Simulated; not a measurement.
**Single-point calculation, with input and output: NaHO**

System: NaHO (Cmcm, 6 atoms in the cell).
Method: DFT PBE+D3(BJ), scalar-relativistic, plane waves, PAW, no spin polarisation.

The structure derives from a Materials Project entry. Figures and captions count atoms from 1; the log counts them from 0 in places.

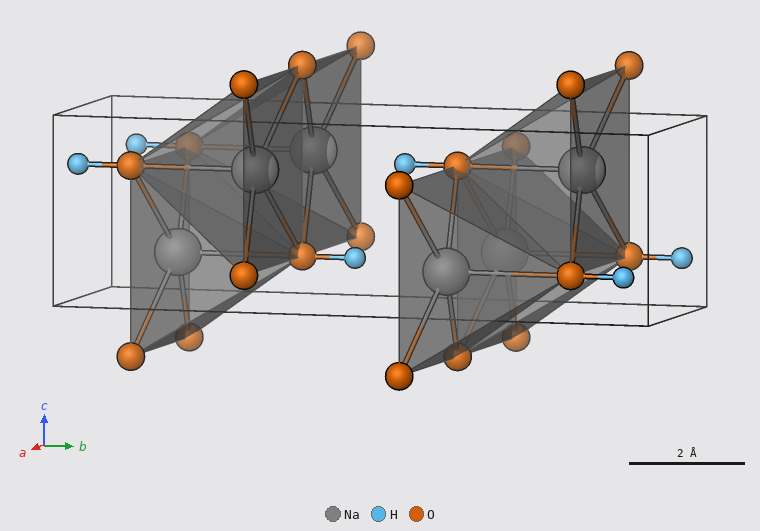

**Figure 1.** The structure (polyhedral view of the cell 2 times as large as that of the calculation, set on its symmetry axes, seen slightly off an axis; polyhedra are completed across the faces of the cell).

Input
```yaml
crystal:
  lattice:
    - [1.6842936936, -5.4512584206, 0.0]
    - [1.6842936936, 5.4512584206, 0.0]
    - [0.0, 0.0, 3.3531446]
  atoms:
    - { symbol: Na, position: [0.339311, 0.660689, 0.25] }
    - { symbol: Na, position: [0.660689, 0.339311, 0.75] }
    - { symbol: H, position: [0.04195634, 0.95804366, 0.25] }
    - { symbol: H, position: [0.95804366, 0.04195634, 0.75] }
    - { symbol: O, position: [0.86952565, 0.13047435, 0.75] }
    - { symbol: O, position: [0.13047435, 0.86952565, 0.25] }
basis:
  ecutwfc: 420
kpoints:
  mp_grid: { grid: [6, 6, 6] }
hamiltonian:
  xc: pbe
  dispersion: d3bj
scf:
  occupations: { method: gaussian, width: 0.1 }
output:
  forces: true
  stress: true
  eigenvalues: true
```

Command:
```bash
dft run input.yaml --threads 2 --pin off --max-ram 5120MiB --backend cpu --events-out ev --progress --plain --runs-dir out
```

Log
```
Engine: dft, aarch64-unknown-linux-gnu
Pseudopotentials: kind: paw
Pseudopotential: Na, paw, valence charge 9, recommended cutoff 420 eV (normal), Na.paw
Pseudopotential: H, paw, valence charge 1, recommended cutoff 420 eV (normal), H.paw
Pseudopotential: O, paw, valence charge 6, recommended cutoff 420 eV (normal), O.paw
Functional definition: PBE
  parameter kappa = 0.804
  parameter beta = 0.06672455060314922
  exchange = pbe_x(kappa = kappa, mu = beta*pi^2/3)
  correlation = pbe_c(beta = beta)
Crystal: 6 atoms, lattice volume = 61.574 Å³
Basis set: ecut = 420 eV, 1217 PW (Γ), exchange–correlation on 80×80×48 points (8 copies of the dense FFT grid, shifted against one another)
Bands: 22, of which v1, the nominal top of the filled ones, is band 16 counted from 1 (15 counted from 0)
Symmetry: 8 space group operations
Space group: Cmcm (ITA 63), of the structure as read, at distance tolerance 3.9e-5 Å
k-points: 52 of 216
Non-local potential: Na, projectors of the file, l = 0: 3, l = 1: 2, l = 2: 1
Non-local potential: H, projectors of the file, l = 0: 2, l = 1: 1
Non-local potential: O, projectors of the file, l = 0: 2, l = 1: 2, l = 2: 1
PAW form: soft (Blöchl's): semilocal exchange-correlation on the pseudo side does not see the compensation charge
PAW one-centre angular grid: Na, 110 points (default); XC on 64 Gauss nodes
PAW one-centre angular grid: H, 110 points (default); XC on 64 Gauss nodes
PAW one-centre angular grid: O, 110 points (default); XC on 64 Gauss nodes
Initial density: superposition of atomic densities (neutral atoms: chi_scale 0, normalization atom), corrected by the library's trained network
Initial wavefunctions: pseudopotential atomic-orbital guess
Functional: x = pbe(κ = 0.804, μ = 0.2195149727645171), c = pbe(β = 0.06672455060314922)
SCF iter   1: F=—  HF=-4143.199030 eV  |F-HF|=—  |Δ(HF+E_count)|=         —  Δρ=1.68e-3  dr2=9.16e-4  ethr=1.77e-3  ⟨swp⟩=5.4  Hψ=5228  notcnv=0  defer=10
preconditioner: auto → none  [insulator: Δε(μ)=3.180 eV  Ē_g=21.962 eV  σ=0.100 eV  W_gap=1.00  n_scr=14 (ndim 8)  ℏωp=25.0 eV  f_vac=0.099  D(μ)=0.00/eV (n_scr^D=0)  ε∞_Penn≈2.3]
SCF iter   2: F=—  HF=-4143.198164 eV  |F-HF|=—  |Δ(HF+E_count)|=   8.66e-4  Δρ=7.51e-4  dr2=1.69e-4  ethr=2.86e-6  ⟨swp⟩=2.0  Hψ=2351  notcnv=0  defer=10
SCF iter   3: F=—  HF=-4143.197995 eV  |F-HF|=—  |Δ(HF+E_count)|=   1.69e-4  Δρ=4.02e-4  dr2=6.23e-5  ethr=5.27e-7  ⟨swp⟩=3.0  Hψ=1886  notcnv=0
automatic band count: iteration 3 solves 21 bands in place of 22: the levels show a gap, and the empty bands left out lie too high to hold charge; the band table lists the bands solved (type scf.n_extra_bands for more)
SCF iter   4: F=—  HF=-4143.198234 eV  |F-HF|=—  |Δ(HF+E_count)|=   2.39e-4  Δρ=1.25e-4  dr2=5.39e-6  ethr=1.95e-7  ⟨swp⟩=2.0  Hψ=1483  notcnv=0
SCF iter   5: F=—  HF=-4143.198234 eV  |F-HF|=—  |Δ(HF+E_count)|=   2.58e-7  Δρ=3.50e-5  dr2=2.62e-7  ethr=1.68e-8  ⟨swp⟩=2.9  Hψ=1836  notcnv=0
SCF iter   6: F=-4143.198235 eV  HF=-4143.198235 eV  |F-HF|=8.50e-10  |Δ(HF+E_count)|=   3.19e-7  Δρ=6.10e-6  dr2=9.23e-9  ethr=3.13e-10  ⟨swp⟩=6.3  Hψ=4783  notcnv=0
SCF 1 converged in 6 iterations: F = -4143.198235 eV  dr2 = 9.23e-9
  greatest PAW one-centre occupation: 0.999 electrons in one spin orbital (limit 2), on the Na atom at site 1 (counted from 0), in its partial waves of l = 0
```

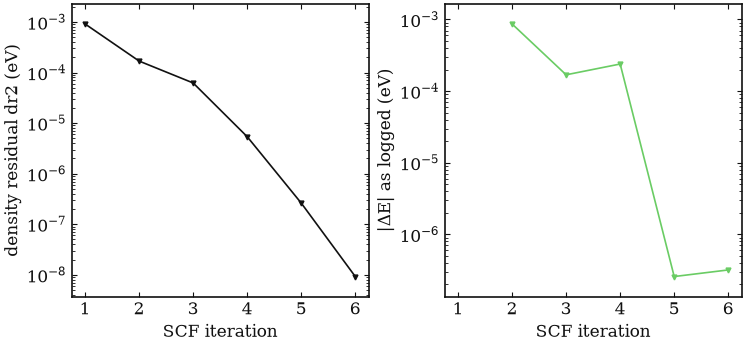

**Figure 2.** Convergence of the self-consistent field: density residual dr2 and size of the energy change against the SCF iteration. The residual falls at every step.

```
SCF converged after 6 iterations
Free energy (F): -4143.198235 eV
Harris-Foulkes:  -4143.198235 eV  (|F-HF|=8.50e-10)
Internal energy: -4143.198235 eV  (E = F + TS)
E sigma→0 (E₀):  -4143.198235 eV
Fermi energy:    3.776703 eV
--- Per-component energies (eV) ---
  E_band       = -470.715761
  E_kinetic    = 624.074192
  E_local      = -3313.491560  (includes V_loc(G=0)·N_el)
  E_nonlocal   = 330.519441
  E_hartree    = 1177.657200
  E_xc         = -245.804871
  E_vxc        = -314.589034  (∫ρ·V_xc dr)
  E_paw        = -843.940566  (= ΣΔE_a)
  E_vpaw       = -152.550350  (= ΣTr[D̂ρ^β])
  E_aug_tail   = 0.002520  (compensation charges beyond the density's cutoff)
  E_ewald      = -1871.389472
  E_disp       = -0.825119  (pairwise vdW)
  E_smearing   = -0.000000  (= −TS)
  E_closure    = 0.000000  (closes the sum)
  Σ components = -4143.198235   (vs F -4143.198235, Δ=0.00e0)
--- Forces (eV/Å), atoms counted from 1 ---
  atom   1  Na     0.00000000    -0.08663596     0.00000000
  atom   2  Na     0.00000000     0.08663596     0.00000000
  atom   3  H      0.00000000     0.23571721     0.00000000
  atom   4  H      0.00000000    -0.23571721     0.00000000
  atom   5  O      0.00000000     0.15712545     0.00000000
  atom   6  O      0.00000000    -0.15712545     0.00000000
  max |Σ_I F_I| component: 0.00e0 eV/Å
--- Stress (GPa, compression-positive) ---
        0.830359       0.000000       0.000000
        0.000000       1.678654       0.000000
        0.000000       0.000000       0.810378
  P = ⅓ Tr σ = 1.1065 GPa (11.065 kbar)
--- Band table (eV; the first three rows and the last of 52) ---
  k-point 0: bands = ["-46.8432", "-46.8250", "-18.8856", "-18.8108", "-18.7382", "-18.7353", "-18.6833", "-18.6783", "-15.2739", "-14.6996", "-3.3095", "-1.5358", "1.7231", "1.9298", "1.9854", "2.1902", "5.3632", "11.0092", "11.2255", "13.4075", "13.7630"]
  k-point 1: bands = ["-46.8412", "-46.8255", "-18.8826", "-18.8358", "-18.7377", "-18.7320", "-18.7094", "-18.6844", "-15.1842", "-14.6865", "-3.1689", "-1.6368", "1.3674", "1.6307", "1.9374", "1.9845", "6.0628", "11.3116", "11.3599", "13.1532", "13.9890"]
  k-point 2: bands = ["-46.8363", "-46.8272", "-18.8872", "-18.8818", "-18.7562", "-18.7475", "-18.7169", "-18.6895", "-14.9773", "-14.6892", "-2.7997", "-1.9225", "0.7425", "0.8117", "1.9547", "1.9807", "7.4414", "10.6295", "11.5775", "12.9145", "13.9624"]
  k-point 51: bands = ["-46.8310", "-46.8310", "-18.9157", "-18.9157", "-18.7503", "-18.7503", "-18.7007", "-18.7007", "-14.7705", "-14.7705", "-2.5231", "-2.5231", "0.7760", "0.7760", "1.9723", "1.9723", "8.7209", "8.7209", "12.0621", "12.0621", "14.8015"]
```

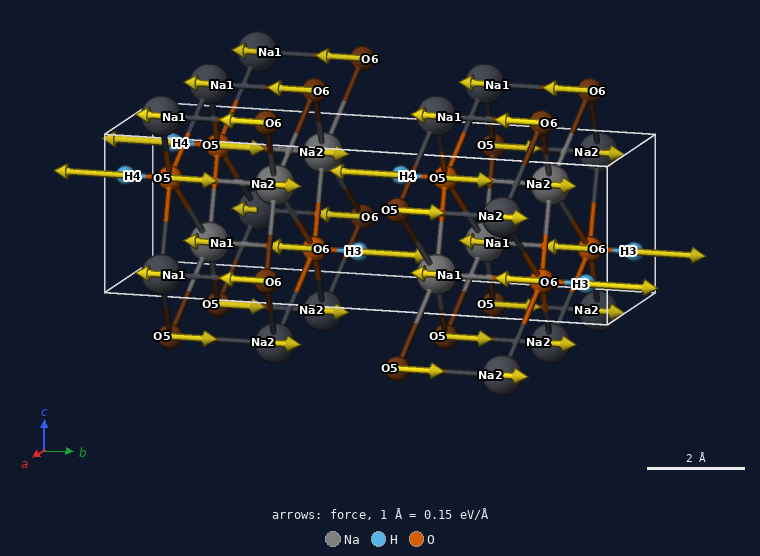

**Figure 3.** Forces on the atoms as yellow arrows (ball-and-stick view of the cell 2 times as large as that of the calculation, set on its symmetry axes, seen slightly off an axis; neighbours outside the cell are drawn fainter; atoms are numbered from 1 in the order of the input). The largest act on H3, H4 (0.24 eV/Å); O5, O6 (0.16 eV/Å); Na1, Na2 (0.09 eV/Å). The geometry is not a stationary point of this energy.

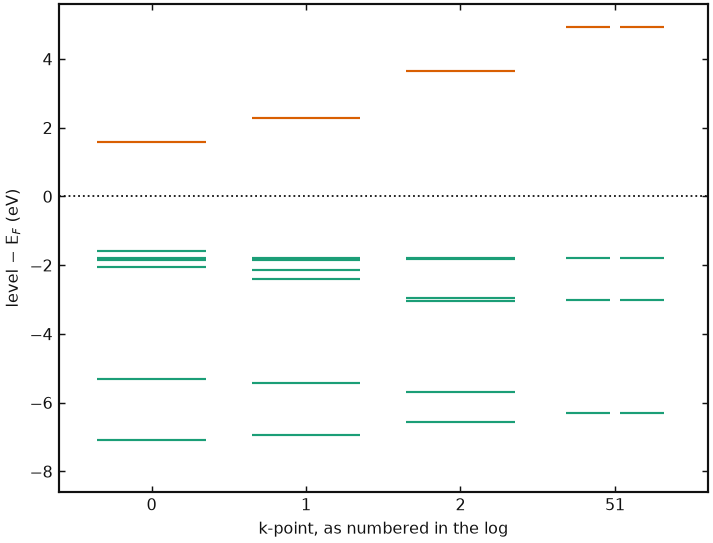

**Figure 4.** Kohn–Sham levels near the Fermi level (dotted) at the few k-points that the log prints; levels within 0.02 eV of each other stand side by side. Among these points the highest filled and lowest empty levels are 3.17 eV apart, which is the gap on the mesh.

Summary

| quantity | value |
| --- | --- |
| outcome | converged |
| space group (tolerance 0.01 Å) | Cmcm (63) |
| electrons treated | 32 |
| free energy | −4143.1982 eV |
| Fermi energy | 3.777 eV |
| gap on the k-point mesh | 3.17 eV |
| pressure | 1.11 GPa |
| largest force (length of the vector) | 0.236 eV/Å |
| hardware | 2 threads of Arm Neoverse V2, 24 GiB of memory available, shared host |
| wall time | 1.5 s (CPU time 2.8 s) |
| peak memory | 0.35 GiB |
